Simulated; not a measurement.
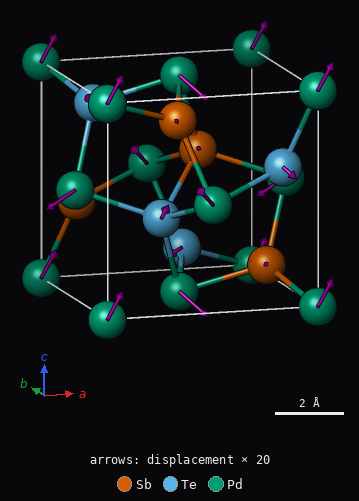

A relaxation of a crystal of SbTePd (built on the database type) (coarse preliminary run). The starting structure is drawn; purple arrows show the displacements (the part carried along by the change of the cell is left out), 20 times their true length.

A ball-and-stick model of the cell of the calculation, seen slightly off an axis.

Case: structure reported for this formula (P2_13, No. 198).

All numbers below come from DFT PBE, scalar-relativistic, plane waves, PAW.

Input file:
```yaml
crystal:
  lattice:
    - [6.5362, 0.0, 0.0]
    - [0.0, 6.5362, 0.0]
    - [0.0, 0.0, 6.5362]
  atoms:
    - { symbol: Sb, position: [0.62709, 0.62709, 0.62709] }
    - { symbol: Sb, position: [0.87291, 0.37291, 0.12709] }
    - { symbol: Sb, position: [0.12709, 0.87291, 0.37291] }
    - { symbol: Sb, position: [0.37291, 0.12709, 0.87291] }
    - { symbol: Te, position: [0.37278, 0.37278, 0.37278] }
    - { symbol: Te, position: [0.12722, 0.62722, 0.87278] }
    - { symbol: Te, position: [0.87278, 0.12722, 0.62722] }
    - { symbol: Te, position: [0.62722, 0.87278, 0.12722] }
    - { symbol: Pd, position: [0.99802, 0.99802, 0.99802] }
    - { symbol: Pd, position: [0.50198, 0.00198, 0.49802] }
    - { symbol: Pd, position: [0.49802, 0.50198, 0.00198] }
    - { symbol: Pd, position: [0.00198, 0.49802, 0.50198] }
basis:
  ecutwfc: 420
kpoints:
  mp_grid: { grid: [4, 4, 4] }
hamiltonian:
  xc: pbe
scf:
  occupations: { method: gaussian, width: 0.1 }
  lower_state_search: "off"
output:
  forces: true
  stress: true
  eigenvalues: true
relax:
  adjacent_minimum: "off"
  f_tol: 0.04
  max_steps: 70
  cell: { stress_tol: 0.4 }
```

Launched with:
```bash
dft run input.yaml --threads 1 --pin off --max-ram 2560MiB --backend cpu --events-out ev --progress --plain --runs-dir out
```

> Which element moves most?

Palladium: up to 0.061 Å, against 0.029 Å for tellurium.

> Describe the change and its energy.

The largest moves relative to the cell, 0.061 Å, are those of Pd9, Pd10, Pd11 and Pd12. Pd9 goes along [1 1 1]. By element the largest moves are Pd 0.061 Å, Te 0.029 Å, Sb 0.007 Å. The drawn cell changes as follows: a = b = c 6.536 → 6.646 Å (+1.7 %); the volume changes by +5.1 %. Some distances before and after: Te5–Pd10 2.694 → 2.776 Å, Sb1–Te5 2.879 → 2.906 Å, Sb1–Pd10 2.717 → 2.731 Å. The space group stays P2_13 (No. 198). After 2 accepted moves (4 points after the start) the energy has fallen by 19.8 meV per atom. Largest force component: 0.27 eV/Å at the start, 0.012 eV/Å at the end. Pressure: 4.31 GPa at the start and −0.13 GPa at the end. The line search rejected the trial step at point 1 of the run, counted from 0. At 1 point the geometry stayed and the basis and grid were re-selected for the new cell (energy shift of 0.3 meV per atom at most each time).

The PBE cell relaxation behind this (12 atoms in its input) took 3.9 min (wall time) on one thread of Arm Neoverse V1, with a peak memory of 0.68 GiB. The host was shared with other jobs. The program was a development build.
